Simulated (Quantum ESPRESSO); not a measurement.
# Energy of NiTe$_{2}$ along an even scaling of the cell

System: NiTe$_{2}$ (P-3m1, 3 atoms in the cell).
Method: Kohn-Sham DFT of a periodic cell, PBEsol, GBRV 1.5 PBEsol, spin-polarised (Quantum ESPRESSO 7.5).

The 7 runs differ only in the geometry, by an even scaling of the cell at fixed fractional positions. The structure derives from an entry of the Crystallography Open Database.

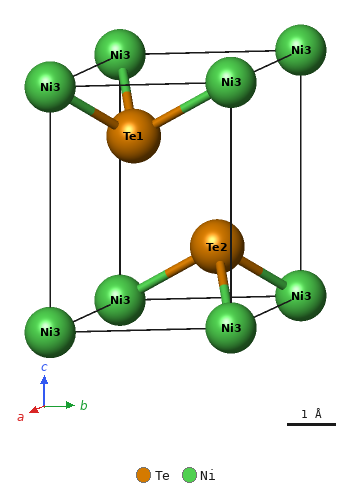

Figure 1. The structure of run 4 (ball-and-stick view of the cell of the calculation, seen slightly off an axis; atoms are numbered from 1 in the order of the input). An atom can appear more than once, as a periodic image.

## Input file of run 4
```
&CONTROL
  calculation = 'scf'
  prefix = 'pwscf'
  outdir = './tmp'
  pseudo_dir = './pseudo'
  tprnfor = .true.
  tstress = .true.
  disk_io = 'low'
/
&SYSTEM
  ibrav = 0
  celldm(1) = 8
  nat = 3
  ntyp = 2
  ecutwfc = 45
  ecutrho = 360
  nbnd = 25
  occupations = 'smearing'
  smearing = 'fd'
  degauss = 0.00367493
  nspin = 2
  starting_magnetization(1) = 0
  starting_magnetization(2) = 0.0556
/
&ELECTRONS
  conv_thr = 6d-10
  electron_maxstep = 120
  mixing_beta = 0.3
/
ATOMIC_SPECIES
Te   127.6000 te_pbesol_v1.uspp.F.UPF
Ni    58.6934 ni_pbesol_v1.4.uspp.F.UPF
CELL_PARAMETERS alat
  0.9120290708975   0.0000000000000   0.0000000000000
 -0.4560145354488   0.7898403443844   0.0000000000000
  0.0000000000000   0.0000000000000   1.2512349102678
ATOMIC_POSITIONS crystal
Te     0.6666666667    0.3333333333    0.7500000000
Te     0.3333333333    0.6666666667    0.2500000000
Ni     0.0000000000    0.0000000000    0.0000000000
K_POINTS automatic
8 8 5 0 0 0
```

## File pp_density.in of run 4
```
&INPUTPP
  prefix = 'pwscf'
  outdir = './tmp'
  filplot = 'density.dat'
  plot_num = 0
/
&PLOT
  nfile = 1
  filepp(1) = 'density.dat'
  iflag = 3
  output_format = 6
  fileout = 'density.cube'
/
```

## File pp_potential.in of run 4
```
&INPUTPP
  prefix = 'pwscf'
  outdir = './tmp'
  filplot = 'potential.dat'
  plot_num = 11
/
&PLOT
  nfile = 1
  filepp(1) = 'potential.dat'
  iflag = 3
  output_format = 6
  fileout = 'potential.cube'
/
```

## File pp_spin.in of run 4
```
&INPUTPP
  prefix = 'pwscf'
  outdir = './tmp'
  filplot = 'spin.dat'
  plot_num = 6
/
&PLOT
  nfile = 1
  filepp(1) = 'spin.dat'
  iflag = 3
  output_format = 6
  fileout = 'spin.cube'
/
```

Command:
```bash
OMP_NUM_THREADS=1 mpirun -n 2 pw.x -nk 2 -in pw.in > pw.out
OMP_NUM_THREADS=1 mpirun -n 1 pp.x -in pp_density.in > pp_density.out
OMP_NUM_THREADS=1 mpirun -n 1 pp.x -in pp_potential.in > pp_potential.out
OMP_NUM_THREADS=1 mpirun -n 1 pp.x -in pp_spin.in > pp_spin.out
```

Lattice vectors (Å) and fractional positions of run 4:
```
   3.861000    0.000000    0.000000
  -1.930500    3.343724    0.000000
   0.000000    0.000000    5.297000
Te  0.666667  0.333333  0.750000
Te  0.333333  0.666667  0.250000
Ni  0.000000  0.000000  0.000000
```

Run 3 has the same physical settings and fractional positions; its lattice vectors (Å) are:
```
   3.835086    0.000000    0.000000
  -1.917543    3.321282    0.000000
   0.000000    0.000000    5.261449
```

## Results, with one run withheld

```csv
run,volume per atom (Å³),"free energy per atom, from the lowest run given (meV)",pressure (GPa)
1,21.427,7.01,3.51
2,21.883,0.00,1.34
3,22.339,?,?
4,22.795,2.82,−2.30
5,23.251,11.40,−3.81
6,23.707,24.04,−5.17
7,24.163,40.27,−6.34
```

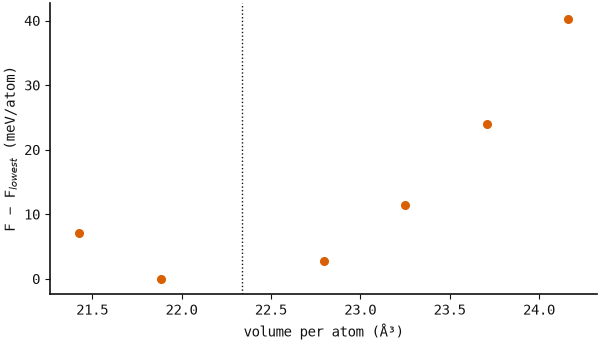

Figure 2. Free energy per atom of the runs given; the dotted line marks run 3.

Fit the runs given and predict run 3.

A cubic polynomial in V^(−2/3) (the Birch–Murnaghan form), fitted to the 6 runs given, misses them by under 0.01 meV per atom. With x = V^(−2/3) − 0.12423 Å⁻², it reads F = 3.445 − 4118.6 x + 8.6869e+05 x² + 3.1521e+06 x³ (meV per atom). At run 3 it gives −1.18 meV per atom, and the run itself gives −1.17. The slope of the fit gives a pressure −dF/dV of −0.53 GPa there, and the run prints −0.58 GPa. The two needn't agree exactly: the fit is approximate, and the printed stress carries an error of its own. The fit has its minimum at 22.208 Å³ per atom, where V d²F/dV² gives 91.5 GPa. Cell shape and fractional positions are held, so this is the stiffness under even scaling; the relaxed bulk modulus wasn't computed and can be far lower in a crystal of layers, chains or molecules like this one.

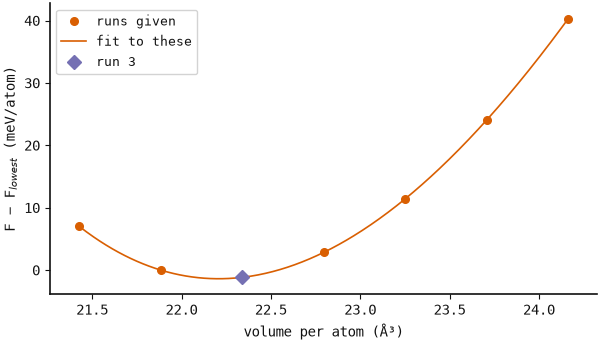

Figure 3. The fit and the withheld run.

## Some lines of the output (run 3)
```
[...]
     total energy              =    -396.00623915 Ry
     total energy              =    -396.00650209 Ry
     total energy              =    -396.00646587 Ry
     total energy              =    -396.00647937 Ry
     total energy              =    -396.00648417 Ry
     total energy              =    -396.00648310 Ry
     total energy              =    -396.00648383 Ry
     total energy              =    -396.00648388 Ry
     total energy              =    -396.00648389 Ry
     the Fermi energy is     9.6508 ev
!    total energy              =    -396.00648389 Ry
     The total energy is F=E-TS. E is the sum of the following terms:
     Computing stress (Cartesian axis) and pressure
          total   stress  (Ry/bohr**3)                   (kbar)     P=       -5.84
```

Timing: 7 timed runs behind this (PBEsol single point; inputs of 3 atoms) took 2.1 to 2.7 min of wall time each (median 2.3 min), on 2 MPI ranks of Intel Xeon at 2.5 GHz (Skylake/Cascade Lake). The hosts were shared, so the times are rough.
